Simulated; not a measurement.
# BaO2 (I4/mmm): how far a G0W0 gap depends on its settings

How well converged is a G0W0 gap of BaO2 (database structure)?

The runs shown are made with the unnamed code. G0W0, plane waves. (Simulation; spin polarisation is off.)

1 further run of the same task is left out (for a known fault of the program). Runs told in other sessions of the task aren't counted.

## Step 1: The structure to begin with

The cell was relaxed beforehand with r2SCAN.

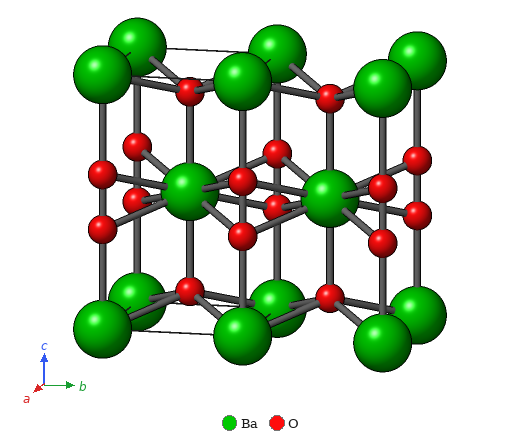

View slightly off an axis; barium green, oxygen red. 1×2×1 conventional cells are drawn.

The structure in full:

Space group I4/mmm (No. 139). a = 3.810 Å, b = 3.810 Å, c = 6.856 Å, α = 90.00°, β = 90.00°, γ = 90.00°
```json
{"atom": "Ba", "site": "2a", "symmetry": "4/mmm", "x": "0.0000", "y": "0.0000", "z": "0.0000"}
{"atom": "O", "site": "4e", "symmetry": "4mm", "x": "0.0000", "y": "0.0000", "z": "0.3921"}
```

## Step 2: From HSE06, 90 empty bands, 110 eV

The input, input.yaml:

```yaml
crystal:
  lattice:
    - [-1.905205626, 1.905205626, 3.4280826317]
    - [1.905205626, -1.905205626, 3.4280826317]
    - [1.905205626, 1.905205626, -3.4280826317]
  atoms:
    - { symbol: Ba, position: [0.0, 0.0, 0.0] }
    - { symbol: O, position: [0.3920519981, 0.3920519981, 0.0] }
    - { symbol: O, position: [0.6079480019, 0.6079480019, 0.0] }
kpoints:
  mp_grid: { grid: [4, 4, 4] }
hamiltonian:
  xc: hse06
scf:
  occupations: { method: fixed }
gw:
  n_empty_bands: 90
  ecut_chi: 110
  qp_bands: [v1, c1]
  qp_kpoints: band_edges
  screening: { model: godby_needs }
```

Run with:

```bash
$ dft run input.yaml --threads 4 --pin off --max-ram 4608MiB --backend cpu --events-out ev --progress --plain --runs-dir out
```

Standard output:

```text
Warning: RAYON_NUM_THREADS=4 ignored (pool sized by the plan → 4); use --threads N
Engine: dft, aarch64-unknown-linux-gnu
Pseudopotentials: kind: paw
Pseudopotential: Ba, paw, valence charge 10, recommended cutoff 420 eV (normal), Ba.paw
Pseudopotential: O, paw, valence charge 6, recommended cutoff 420 eV (normal), O.paw
Functional definition: HSE06
  parameter a = 0.25
  parameter omega = 0.11/bohr
  exchange = pbe_x - a*pbe_x_sr(omega) + a*exact_x_sr(omega)
  correlation = pbe_c
davidson cushion auto → on  (no smearing: the cushion is to keep the highest requested band from converging to the state above it; pin scf.eigensolver.cushion to override)
Crystal: 3 atoms, lattice volume = 49.773 Å³
Basis set: ecut = 420 eV, 983 PW (Γ)
Bands: 15, of which v1, the nominal top of the filled ones, is band 11 counted from 1 (10 counted from 0)
Symmetry: 16 space group operations
Space group: I4/mmm (ITA 139), of the structure as read, at distance tolerance 3.7e-5 Å
k-points: 13 of 64
Non-local potential: Ba, projectors of the file, l = 0: 3, l = 1: 2, l = 2: 2, l = 3: 2
Non-local potential: O, projectors of the file, l = 0: 2, l = 1: 2, l = 2: 1
PAW form: soft (Blöchl's): semilocal exchange-correlation on the pseudo side does not see the compensation charge
PAW frozen core: Ba, regenerated for the run's functional, and the local potential with it (the file was generated under x = pbe(κ = 0.804, μ = 0.2195149727645171), c = pbe(β = 0.06672455060314922))
PAW frozen core: O, regenerated for the run's functional, and the local potential with it (the file was generated under x = pbe(κ = 0.804, μ = 0.2195149727645171), c = pbe(β = 0.06672455060314922))
PAW one-centre angular grid: Ba, 194 points (default); XC on 64 Gauss nodes
PAW one-centre angular grid: O, 110 points (default); XC on 96 Gauss nodes
Initial density: superposition of atomic densities (neutral atoms: chi_scale 0, normalization atom), corrected by the library's trained network
Initial wavefunctions: pseudopotential atomic-orbital guess
Functional: x = pbe(κ = 0.804, μ = 0.2195149727645171), c = pbe(β = 0.06672455060314922), warm-up for x = pbe(κ = 0.804, μ = 0.2195149727645171) + 0.25 (exact − pbe) at short range (hse, ω = 0.20786987370883472 Å⁻¹), c = pbe(β = 0.06672455060314922); HSE06 as pw.x's `hse` composes it (authors' and Libxc's form: `xc: wpbeh`)
SCF iter   1: F=—  HF=-7085.115481 eV  |F-HF|=—  |Δ(HF+E_count)|=         —  Δρ=2.94e-3  dr2=2.45e-3  ethr=1.77e-3  ⟨swp⟩=10.4  Hψ=1173  notcnv=0
preconditioner: auto → none  [insulator: Δε(μ)=2.250 eV  Ē_g=13.955 eV  n_scr=14 (ndim 8)  ℏωp=23.5 eV  f_vac=0.009]
SCF iter   2: F=-7085.117938 eV  HF=-7085.117567 eV  |F-HF|=3.71e-4  |Δ(HF+E_count)|=   2.09e-3  Δρ=1.26e-3  dr2=4.67e-4  ethr=1.11e-5  ⟨swp⟩=5.9  Hψ=759  notcnv=0  defer=11
SCF 1 stopped early in 2 iterations: F = -7085.117938 eV  dr2 = 4.67e-4
Initial density: handed on by an earlier stage of this run
Initial wavefunctions: those handed on with the density
Functional: x = pbe(κ = 0.804, μ = 0.2195149727645171) + 0.25 (exact − pbe) at short range (hse, ω = 0.20786987370883472 Å⁻¹), c = pbe(β = 0.06672455060314922); HSE06 as pw.x's `hse` composes it (authors' and Libxc's form: `xc: wpbeh`)
Exchange kernel: α = 0.2500, screened, ω = 0.2079 Å⁻¹, Wigner–Seitz truncation, v(0) = 1029.9580 eV·Å³, q-mesh 4×4×4, nearest image of the exchange supercell L = 15.24 Å, pair-density grid 18×18×18, without the augmentation charges, whose exchange is taken in its separable form by FFT convolution over the k-point mesh (sized by the pseudopotential files, 24×24×24 at the most), smooth part of the exact exchange by density-matrix convolution
Frozen-core exchange: fock
SCF iter   1: F=—  HF=-7089.413198 eV  |F-HF|=—  |Δ(HF+E_count)|=         —  Δρ=7.78e-3  dr2=3.60e-2  ethr=2.12e-5  ⟨swp⟩=8.2  Hψ=1080  notcnv=0
preconditioner: auto → none  [insulator: Δε(μ)=3.986 eV  Ē_g=16.261 eV  n_scr=14 (ndim 8)  ℏωp=23.5 eV  f_vac=0.006]
SCF iter   2: F=—  HF=-7089.401819 eV  |F-HF|=—  |Δ(HF+E_count)|=   1.14e-2  Δρ=5.26e-3  dr2=5.87e-3  ethr=2.12e-5  ⟨swp⟩=4.8  Hψ=756  notcnv=0
SCF iter   3: F=—  HF=-7089.408284 eV  |F-HF|=—  |Δ(HF+E_count)|=   6.46e-3  Δρ=2.27e-3  dr2=1.69e-3  ethr=2.12e-5  ⟨swp⟩=4.0  Hψ=526  notcnv=0
SCF iter   4: F=—  HF=-7089.407726 eV  |F-HF|=—  |Δ(HF+E_count)|=   5.58e-4  Δρ=7.52e-4  dr2=2.24e-4  ethr=7.44e-6  ⟨swp⟩=3.2  Hψ=476  notcnv=0
iter 5 solved again at ethr=1.26e-8 eV; its pass at ethr=7.60e-7 eV (dr2=2.76e-6 eV) is discarded
SCF iter   5: F=—  HF=-7089.407693 eV  |F-HF|=—  |Δ(HF+E_count)|=   3.29e-5  Δρ=8.21e-5  dr2=4.22e-5  ethr=1.26e-8  ⟨swp⟩=4.8  Hψ=1256  notcnv=0
SCF iter   6: F=—  HF=-7089.408023 eV  |F-HF|=—  |Δ(HF+E_count)|=   3.31e-4  Δρ=4.85e-4  dr2=1.03e-4  ethr=1.26e-8  ⟨swp⟩=7.7  Hψ=986  notcnv=0  defer=3
SCF iter   7: F=-7089.407990 eV  HF=-7089.407991 eV  |F-HF|=5.71e-7  |Δ(HF+E_count)|=   3.26e-5  Δρ=3.98e-5  dr2=1.69e-6  ethr=1.26e-8  ⟨swp⟩=5.4  Hψ=809  notcnv=0
SCF 2 stopped early in 7 iterations: F = -7089.407990 eV  dr2 = 1.69e-6
hybrid outer 1: dexx = +9.198e-3 eV, tail = 2.89e-5 eV
Exchange kernel: α = 0.2500, screened, ω = 0.2079 Å⁻¹, Wigner–Seitz truncation, v(0) = 1029.9580 eV·Å³, q-mesh 4×4×4, nearest image of the exchange supercell L = 15.24 Å, pair-density grid 18×18×18, without the augmentation charges, whose exchange is taken in its separable form by FFT convolution over the k-point mesh (sized by the pseudopotential files, 24×24×24 at the most), smooth part of the exact exchange by density-matrix convolution
Frozen-core exchange: fock
SCF iter   1: F=—  HF=-7089.407957 eV  |F-HF|=—  |Δ(HF+E_count)|=         —  Δρ=4.39e-5  dr2=2.23e-7  ethr=6.56e-7  ⟨swp⟩=4.1  Hψ=517  notcnv=0
preconditioner: auto → none  [insulator: Δε(μ)=3.816 eV  Ē_g=16.213 eV  n_scr=14 (ndim 8)  ℏωp=23.5 eV  f_vac=0.009]
SCF iter   2: F=—  HF=-7089.407957 eV  |F-HF|=—  |Δ(HF+E_count)|=   7.70e-7  Δρ=2.59e-5  dr2=1.38e-7  ethr=8.86e-10  ⟨swp⟩=6.6  Hψ=914  notcnv=0  defer=8
SCF iter   3: F=-7089.407957 eV  HF=-7089.407957 eV  |F-HF|=4.24e-8  |Δ(HF+E_count)|=   2.12e-8  Δρ=1.49e-5  dr2=8.49e-8  ethr=4.99e-10  ⟨swp⟩=4.2  Hψ=617  notcnv=0  defer=1
SCF 3 converged in 3 iterations: F = -7089.407957 eV  dr2 = 8.49e-8
hybrid outer 2: dexx = +3.121e-7 eV, tail = 1.95e-7 eV, Δε = 3.21e-3 eV (about 3.41e-4 eV left of the loop's levels)
NSCF: frozen V_eff on 13 k-points
Exchange-term sweep: 0 of 13 (spin, k) points
Exchange-term sweep: 1 of 13 (spin, k) points
Exchange-term sweep: 2 of 13 (spin, k) points
Exchange-term sweep: 3 of 13 (spin, k) points
Exchange-term sweep: 4 of 13 (spin, k) points
Exchange-term sweep: 5 of 13 (spin, k) points
Exchange-term sweep: 6 of 13 (spin, k) points
Exchange-term sweep: 7 of 13 (spin, k) points
Exchange-term sweep: 8 of 13 (spin, k) points
Exchange-term sweep: 9 of 13 (spin, k) points
Exchange-term sweep: 10 of 13 (spin, k) points
Exchange-term sweep: 11 of 13 (spin, k) points
Exchange-term sweep: 12 of 13 (spin, k) points
Exchange-term sweep: 13 of 13 (spin, k) points
G₀W₀ screening: q 1/13
G₀W₀ screening: q 2/13 (q-point 5)
G₀W₀ screening: q 3/13 (q-point 4)
G₀W₀ screening: q 4/13 (q-point 7)
G₀W₀ screening: q 5/13 (q-point 10)
G₀W₀ screening: q 6/13 (q-point 2)
G₀W₀ screening: q 7/13 (q-point 6)
G₀W₀ screening: q 8/13 (q-point 11)
G₀W₀ screening: q 9/13 (q-point 12)
G₀W₀ screening: q 10/13 (q-point 3)
G₀W₀ screening: q 11/13 (q-point 8)
G₀W₀ screening: q 12/13 (q-point 9)
G₀W₀ screening: q 13/13
G₀W₀ self-energy: k 1/11
G₀W₀ self-energy: k 2/11
G₀W₀ self-energy: k 3/11
G₀W₀ self-energy: k 4/11
G₀W₀ self-energy: k 5/11
G₀W₀ self-energy: k 6/11
G₀W₀ self-energy: k 7/11
G₀W₀ self-energy: k 8/11
G₀W₀ self-energy: k 9/11
G₀W₀ self-energy: k 10/11
G₀W₀ self-energy: k 11/11
NSCF: frozen V_eff on 1 k-points
NSCF: frozen V_eff on 1 k-points
hybrid SCF converged: 2 outer / 10 inner (+2 warm-up), last move |dexx| = 3.12e-7 eV, tail = 1.95e-7 eV
Stability not checked: this state was not tested for a lower state beside it, because the functional holds exact exchange (a hybrid, or Hartree-Fock), whose exchange loop this test does not read (fock_operator; see scf.lower_state_search)
Free energy (F): -7089.407958 eV
Frozen-core exchange: fock
Harris-Foulkes:  -7089.407958 eV  (|F-HF|=4.24e-8)
Internal energy: -7089.407958 eV  (E = F + TS)
E sigma→0 (E₀):  -7089.407958 eV
Fermi energy:    7.438866 eV
--- Per-component energies (eV) ---
  E_band       = -66.099392
  E_kinetic    = 520.399252
  E_local      = -969.340460  (includes V_loc(G=0)·N_el)
  E_nonlocal   = 150.856561
  E_hartree    = 350.725407
  E_xc         = -254.686612
  E_vxc        = -260.227754  (∫ρ·V_xc dr)
  E_exx        = -57.312288  (= α·E_x^exact, valence–valence)
  E_paw        = -5550.255219  (= ΣΔE_a)
  E_vpaw       = -94.622419  (= ΣTr[D̂ρ^β])
  E_aug_tail   = 0.004734  (compensation charges beyond the density's cutoff)
  E_ewald      = -1279.597786
  E_core_change = -0.201547  (= ΣΔE_core)
  E_smearing   = -0.000000  (= −TS)
  E_closure    = 0.000000  (closes the sum)
  Σ components = -7089.407958   (vs F -7089.407958, Δ=0.00e0)
--- Band table (eV; the first three rows and the last of 13) ---
  k-point 0: bands = ["-20.1117", "-14.7213", "-8.1130", "-3.7459", "-3.7459", "-3.7401", "1.3624", "3.6972", "3.6972", "6.2975", "6.2975", "12.4256", "13.8209"]
  k-point 1: bands = ["-19.8733", "-14.9782", "-8.2744", "-4.2582", "-3.8263", "-3.6838", "1.6425", "2.6731", "3.8689", "5.7163", "7.1304", "14.9783", "14.9969"]
  k-point 2: bands = ["-19.6715", "-15.0142", "-8.4746", "-5.1375", "-4.7216", "-3.4422", "1.9865", "4.0714", "4.1248", "5.2070", "7.1776", "14.8223", "15.4600"]
  k-point 12: bands = ["-19.8993", "-14.8621", "-9.1912", "-4.0311", "-4.0311", "-3.0980", "2.3950", "3.7297", "3.7297", "7.4389", "7.4389", "11.2547", "14.1054"]
  guard bands above this table: 2 of the run's 15 bands. The solve was not asked for them (output.publish_guard_bands: true or output.eigenvalues: true publishes all)
--- G₀W₀: ω_p = 24.6872 eV, 64 q-points, 90 empty bands' worth ---
  eigenvalues of the whole cell's RPA ε∞ on this k-mesh (on a slab, of 1 + 4πα/V) = 2.7876, 2.7876, 3.0214; static W/v taken at q = 0 is 0.349588
  GN-PPA: 341810/1078717 pairs with Re ω̃² < 0 across q-mesh
  bands read: the sum over 101 bands ends inside a degenerate multiplet in 1 slot, whose members it reads at an even weight; the widest, k=0: bands 101 to 102 (counted from 1) at 1/2 each
  gw.qp_kpoints: band_edges: 11 of 13 stored k-points solved, in 1 pass; an edge of the gap read off the rows below is read off those points alone
    valence top: of the k-points left out ik 3 came nearest to being solved in a further pass, in band 11 (counted from 1, as in the quasiparticle table): it holds the edge there only if its correction is more favourable than any solved in that band by at least 0.775 eV; those differ by 0.225 eV
    conduction bottom: of the k-points left out ik 0 came nearest to being solved in a further pass, in band 12 (counted from 1, as in the quasiparticle table): it holds the edge there only if its correction is more favourable than any solved in that band by at least 1.171 eV; those differ by 1.062 eV
    ik  band        ε_KS         Σx   Σc(E_QP)       V_xc       Z   E_QP_lin       E_QP  E_QP is
     1    11      7.1304   -26.2431     4.4740   -21.7494  0.8061     7.1107     7.1107  root
     1    12     14.9783    -6.7059    -3.9670   -11.6467  0.8681    15.9553    15.9522  root
     2    11      7.1776   -26.1871     4.4793   -21.6873  0.8059     7.1572     7.1572  root
     2    12     14.8223   -13.7102    -4.8459   -20.2317  0.8029    16.5147    16.4978  root
     4    11      7.0861   -26.0347     4.4531   -21.5469  0.8064     7.0514     7.0514  root
     4    12     13.6673   -11.5293    -4.1267   -17.0106  0.8317    15.0308    15.0219  root
     5    11      7.0589   -26.1892     4.5093   -21.6565  0.8052     7.0354     7.0354  root
     5    12     12.5864    -9.7315    -3.8050   -14.6332  0.8488    13.6879    13.6830  root
     6    11      7.0002   -25.9191     4.4308   -21.4373  0.8069     6.9492     6.9492  root
     6    12     12.8505   -10.8016    -3.9376   -15.9910  0.8401    14.1093    14.1023  root
     7    11      6.2504   -24.3345     4.2922   -19.8553  0.8086     6.0632     6.0635  root
     7    12     13.2121   -11.7346    -4.1178   -17.2571  0.8312    14.6265    14.6168  root
     8    11      6.9157   -25.8145     4.4616   -21.2911  0.8060     6.8540     6.8540  root
     8    12     11.7430    -5.3892    -3.6086    -9.6588  0.8776    12.4055    12.4040  root
     9    11      7.2467   -26.4811     4.5282   -21.9597  0.8050     7.2535     7.2535  root
     9    12     12.7480    -6.0195    -3.6386   -10.4074  0.8729    13.4994    13.4973  root
    10    11      6.9840   -25.9596     4.4833   -21.4340  0.8056     6.9417     6.9418  root
    10    12     14.1432    -8.9098    -3.7303   -13.6280  0.8537    15.1350    15.1311  root
    11    11      7.3106   -26.4962     4.5145   -21.9912  0.8052     7.3202     7.3202  root
    11    12     13.9398    -6.1717    -3.7965   -10.7891  0.8701    14.7623    14.7607  root
    12    11      7.4389   -26.7986     4.5504   -22.2863  0.8046     7.4769     7.4769  root
    12    12     11.2547    -5.2293    -3.5526    -9.3959  0.8786    11.8700    11.8687  root
```

Run time: 48 s. Hardware: 4 threads of Arm Neoverse N1, shared host; peak memory 0.81 GiB.

On its 4×4×4 mesh the gap goes from 3.82 eV (HSE06) to 4.39 eV, a shift of +0.57 eV, with 90 empty bands and a screening cutoff of 110 eV. The renormalisation factors Z of the two edge bands lie between 0.80 and 0.88.

## Step 3: From HSE06, 30 empty bands, 10 eV

input.yaml, as its differences from that of step 2:

```diff
@@ -16,6 +16,6 @@
 gw:
-  n_empty_bands: 90
-  ecut_chi: 110
+  n_empty_bands: 30
+  ecut_chi: 10
   qp_bands: [v1, c1]
   qp_kpoints: band_edges
-  screening: { model: godby_needs }
+  screening: { model: contour_deformation }
```

Run with:

```bash
$ dft run input.yaml --threads 4 --pin off --max-ram 4608MiB --backend cpu --events-out ev --progress --plain --runs-dir out
```

Standard output, shortened:

```text
Warning: RAYON_NUM_THREADS=4 ignored (pool sized by the plan → 4); use --threads N
[...]
Pseudopotentials: kind: paw
Pseudopotential: Ba, paw, valence charge 10, recommended cutoff 420 eV (normal), Ba.paw
Pseudopotential: O, paw, valence charge 6, recommended cutoff 420 eV (normal), O.paw
Functional definition: HSE06
[...]
davidson cushion auto → on  (no smearing: the cushion is to keep the highest requested band from converging to the state above it; pin scf.eigensolver.cushion to override)
Crystal: 3 atoms, lattice volume = 49.773 Å³
Basis set: ecut = 420 eV, 983 PW (Γ)
Bands: 15, of which v1, the nominal top of the filled ones, is band 11 counted from 1 (10 counted from 0)
Symmetry: 16 space group operations
Space group: I4/mmm (ITA 139), of the structure as read, at distance tolerance 3.7e-5 Å
k-points: 13 of 64
[...]
     7    11      6.2504   -24.3345     3.4635   -19.8553  0.8547     5.2259     5.2347  root
     7    12     13.2121   -11.7346    -3.3086   -17.2571  0.8716    15.4625    15.4259  root
     8    11      6.9157   -25.8145     3.4746   -21.2911  0.8592     5.8582     5.8670  root
     8    12     11.7430    -5.3892    -3.1836    -9.6588  0.8808    12.8358    12.8290  root
     9    11      7.2467   -26.4811     3.4712   -21.9597  0.8613     6.1881     6.1965  root
     9    12     12.7480    -6.0195    -3.2590   -10.4074  0.8773    13.8848    13.8769  root
    10    11      6.9840   -25.9596     3.4798   -21.4340  0.8595     5.9296     5.9382  root
    10    12     14.1432    -8.9098    -3.2616   -13.6280  0.8722    15.6145    15.5998  root
    11    11      7.3106   -26.4962     3.4644   -21.9912  0.8616     6.2618     6.2700  root
    11    12     13.9398    -6.1717    -3.3848   -10.7891  0.8732    15.1831    15.1724  root
    12    11      7.4389   -26.7986     3.4585   -22.2863  0.8625     6.3768     6.3851  root
    12    12     11.2547    -5.2293    -3.1520    -9.3959  0.8817    12.2750    12.2693  root
```

Run time: 27 s. Hardware: 4 threads of Arm Neoverse N1, shared host; peak memory 0.81 GiB.

The run ends with 5.88 eV on its mesh, which is not to be quoted. The screening cutoff is far too low to describe local fields.

(Part 1 of 2 ends here.)
